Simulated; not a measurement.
The coordinates of a crystal:

```yaml
crystal:
  lattice:
    - [2.74527, 0.00000, 0.00000]
    - [0.00000, 2.74527, 0.00000]
    - [0.00000, 0.00000, 4.55760]
  atoms:
    - { symbol: Ta, position: [0.00000, 0.00000, 0.00000] }
    - { symbol: Ta, position: [0.50000, 0.50000, 0.50000] }
```

Question: Work out the structure from the coordinates.

Answer: The element is tantalum. The space group is I4/mmm (No. 139); the lattice is body-centred tetragonal. The cell holds two atoms. Around each Ta lie twelve Ta in a distorted cuboctahedral arrangement at 2.75 to 2.99 Å. The bonds build a three-dimensional framework.

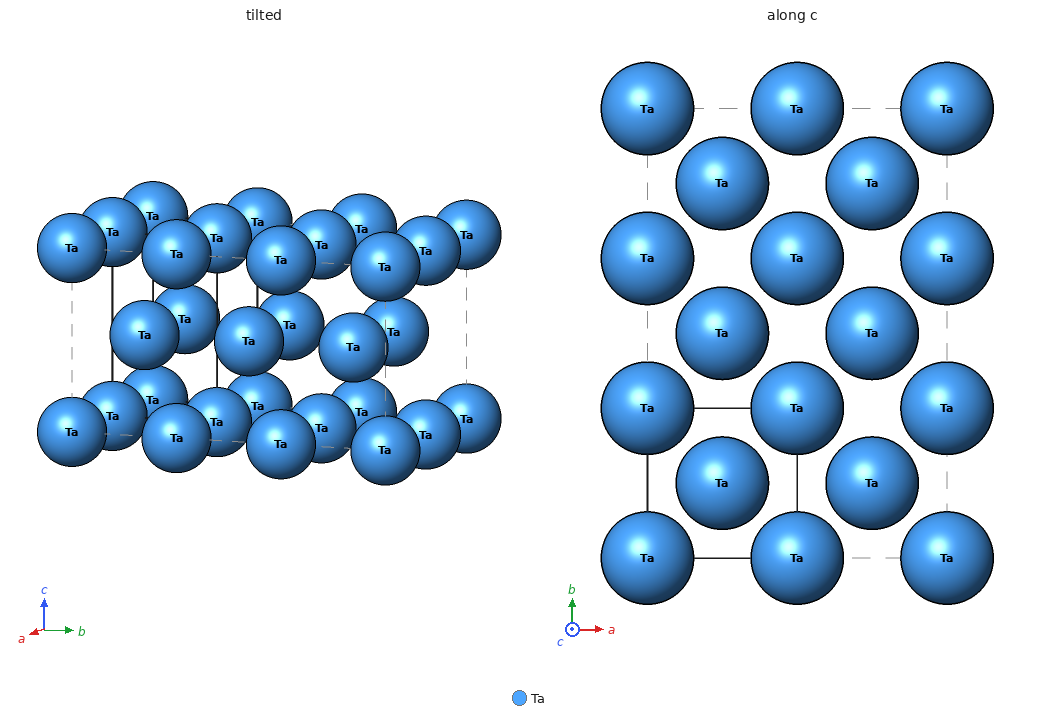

The image is a spheres-only drawing of a crystal, viewed slightly off an axis and along the c axis. One conventional unit cell is drawn solid; the view covers 2×3×1 cells.

The structure was taken from a structure as deposited in the Crystallography Open Database. The cell was then strained or its atoms displaced on purpose. It was run through an electronic-structure code as a DFT input.

At this level of theory the cell isn't at rest (compressed, at 5 GPa), so its distances can differ from those at equilibrium, the more so the softer the solid.

The LDA single point behind this took 6.2 s (wall time) on one thread (processor not recorded). The program was a development build.
